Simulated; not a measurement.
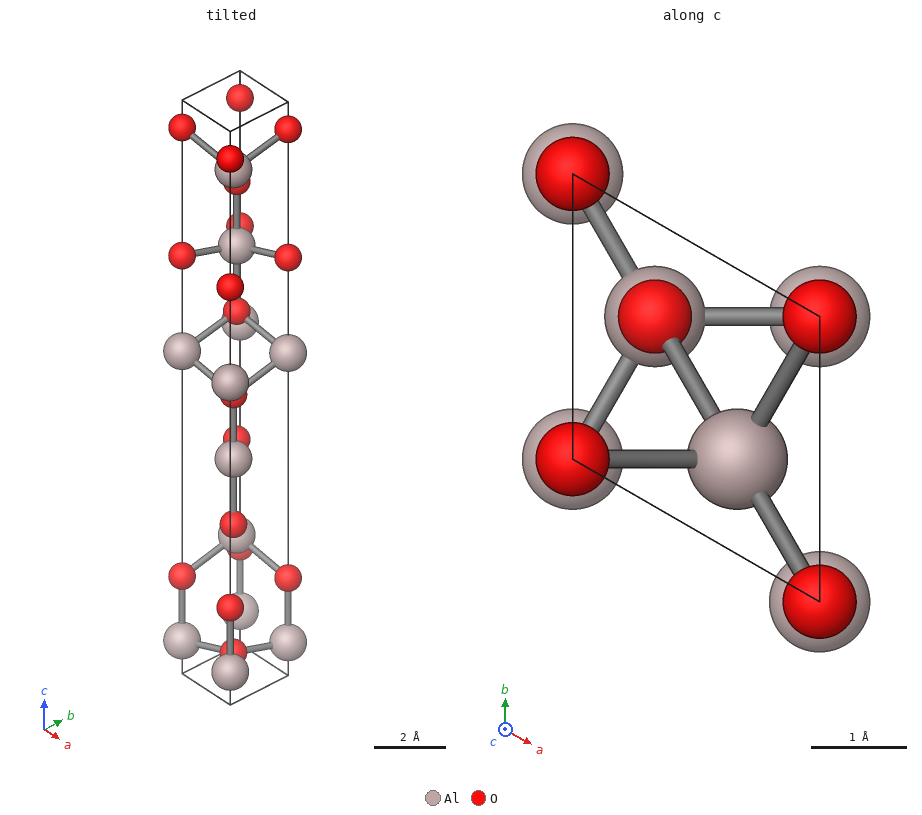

Ball-and-stick representation of a periodic structure, projected slightly off an axis and along the c axis. The edges of the conventional unit cell are marked. Cell: a = 3.003 Å, b = 3.003 Å, c = 17.190 Å, α = 90.00°, β = 90.00°, γ = 120.00°.

What is this?

The formula is Al$_{2}$O$_{3}$. It belongs to space group P3m1 (No. 156) and has a primitive hexagonal lattice. One cell contains 6 Al, 9 O, 15 atoms in all. Counting contacts within bonding distance, the coordination numbers are Al 5 to 6 (mean 5.5) and O 3 to 4 (mean 3.7). The bonds build a three-dimensional framework.

It goes back to a structure listed in the Materials Project. The crystal was then opened or pressed together across a cut. It went into a calculation with the program.

At this level of theory the run's own cell isn't at rest (forces up to 1.9 eV/Å), so its distances can differ from those at equilibrium, the more so the softer the solid.

The r2SCAN single point behind this (15 atoms in its input) took 12 s of wall time on 2 threads of Intel Xeon Platinum 8259CL (Skylake/Cascade Lake), with a peak memory of 0.74 GiB. The host was shared, and the program was a development build.
